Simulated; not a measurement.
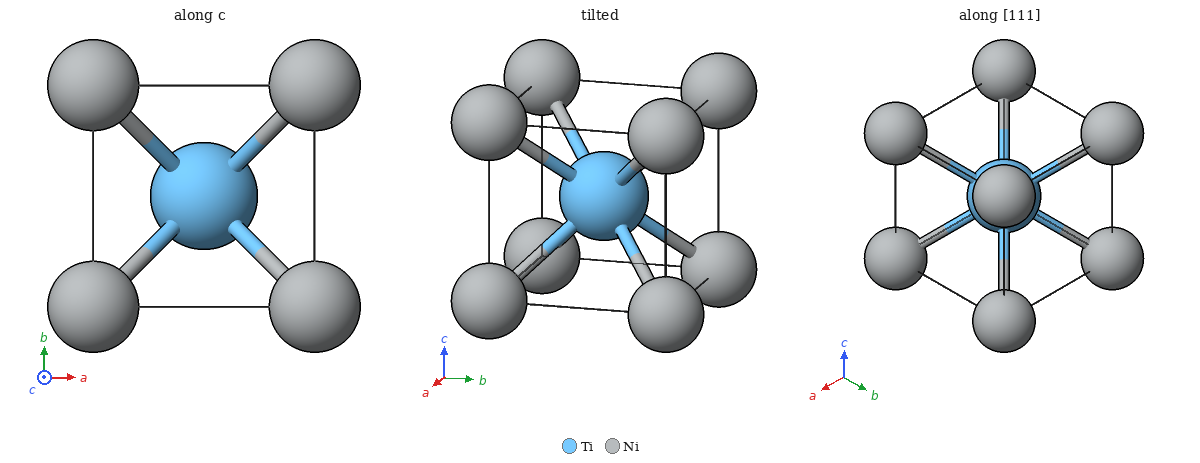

Crystal structure, ball-and-stick style, seen along the c axis, slightly off an axis and along [111]. The edges of the conventional unit cell are marked.

Count the atoms and give the formula.

TiNi. The cell holds 1 Ti, 1 Ni, counting shared atoms by their share.

Lattice type?

Primitive cubic.

What is the Hermann-Mauguin symbol of the space group?

Pm-3m (No. 221), with Ti on 1b and Ni on 1a.

What does the coordination shell of Ti look like?

Each Ti has eight Ni in a cubic arrangement. Not all metal-metal contacts are counted.

What kind of network do the bonds form?

The bonds build a three-dimensional framework.

Origin of the cell: a structure listed in the Materials Project. The cell was then strained or its atoms displaced on purpose. It was run through an electronic-structure code as a DFT input.

At this level of theory the cell isn't at rest (compressed, at 166 GPa), so its distances can differ from those at equilibrium, the more so the softer the solid.

Timing: the run behind this (2 atoms in its input) took 3.4 s of wall time on one thread of Arm Neoverse V1, with a peak memory of 0.34 GiB. Command: `dft run input.yaml --threads 1 --pin off --max-ram 3072MiB --backend cpu --events-out ev --progress --plain --runs-dir out`. The host was shared, and the program was a development build.
